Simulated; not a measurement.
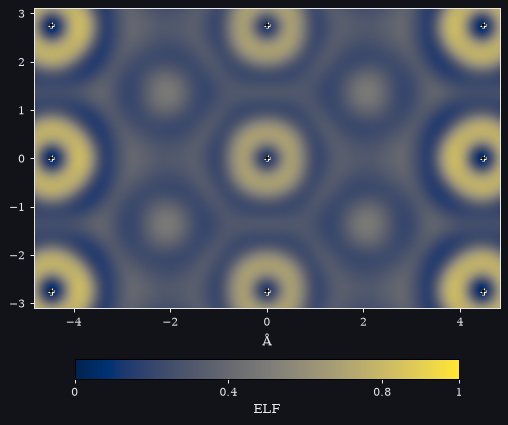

The ELF on a plane through atoms (crosses mark nuclei in the plane).

These are results of an electronic-structure code, Kohn-Sham DFT of a periodic cell, PBEsol, built-in PAW, not measurements.

Candidates:
A. NbRu₃, a = 2.76 Å, b = 2.76 Å, c = 8.95 Å, α = 90.00°, β = 90.00°, γ = 120.00°. Space group P-6m2; a structure from a database of computed crystals, not necessarily the ambient phase; computed pressure about −7 GPa in this cell.
B. TiW, a = 3.12 Å, b = 4.42 Å, c = 4.38 Å, α = 90.00°, β = 90.00°, γ = 90.00°. Space group Cmmm; a structure from a database of computed crystals, not necessarily the ambient phase; computed pressure about 8 GPa in this cell.
C. Ti₂C, a = 3.10 Å, b = 3.10 Å, c = 14.54 Å, α = 90.00°, β = 90.00°, γ = 120.00°. Space group R-3m; a structure from a database of computed crystals, not necessarily the ambient phase; not relaxed (largest force 0.4 eV/Å); computed pressure about −8 GPa in this cell.

**Which system is this?**

Candidate A: NbRu₃ on the (11̄0) plane of the conventional cell, which holds Ru and Nb. Nb–Nb (2.76 Å): the ELF is about 0.25 at the midpoint: no shared electron pair shows on this line. Ru–Ru (2.76 Å): the ELF is about 0.30 at the midpoint.

Timing: 3 timed runs behind this (PBEsol single point; inputs of 2 to 4 atoms) took 4.2 to 4.6 s of wall time each, on one thread of Intel Xeon at 2.3 GHz. Launch command: `dft run input.yaml --threads 1 --pin off --max-ram 3584MiB --backend cpu --events-out ev --progress --plain --runs-dir out`. The hosts were shared, so the times are rough. The program was a development build.
